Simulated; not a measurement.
System: Al.

Calculation: structures of one element relaxed from several starts, energies per atom over the lowest found; plane waves with PAW datasets, scalar-relativistic, 0 K, zero pressure, differences under 4 meV/atom not resolved, mostly without spin and no moment found where it was tried; k meshes differ from cell to cell, which blurs steps of a few meV. Level: PBE.

- wave cutoff: 420 eV

The lowest cell of each common structure type is shown, the nine lowest types at most, among those that were run; symmetric cells are held by their symmetry and may be saddle points.

What does the calculation give for the energies of relaxed structures above the lowest found? The cases: omega; hcp; simple hexagonal; dhcp; A15; 9R (Sm type); beta-tin; bcc; fcc.

The lowest is fcc; among the types shown, next comes dhcp, from 13.5 meV/atom up. In rising order: fcc (0.0); dhcp (13.5); 9R (Sm type) (20.1); hcp (31.6); A15 (79.4); bcc (94.9); omega (115.6); simple hexagonal (218.5); beta-tin (280.5), in meV/atom.

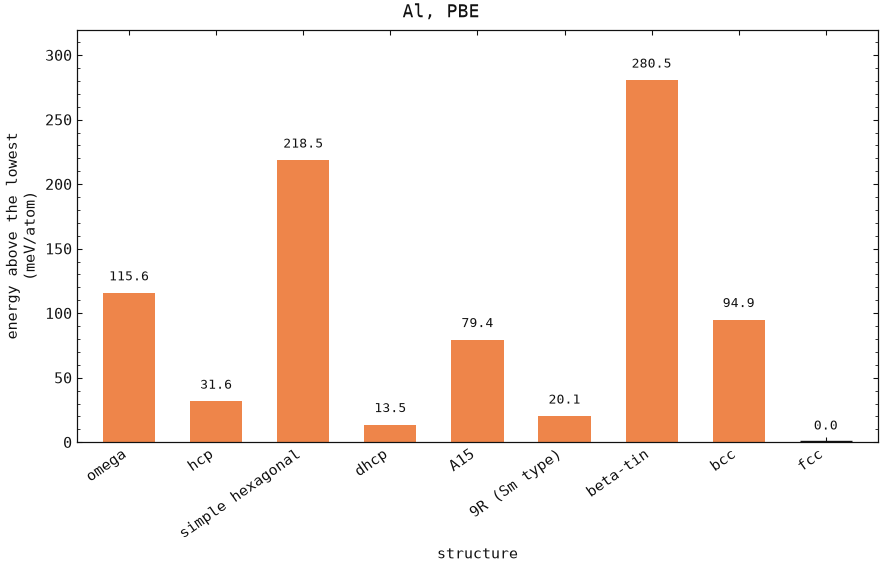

Caveats: the lowest cell of this level need not be the phase observed; 9 cells of other types, from 14 meV/atom up, lie in this range and aren't shown.

Time and hardware: 19 timed runs behind this (PBE cell relaxation) needed 6.5 s to 3.9 min of wall time each (median 42 s), on one thread of Arm Neoverse V1 or virtual AMD Turin (Zen 5), where recorded. Some hosts were shared, so the times are rough. The program was a development build.
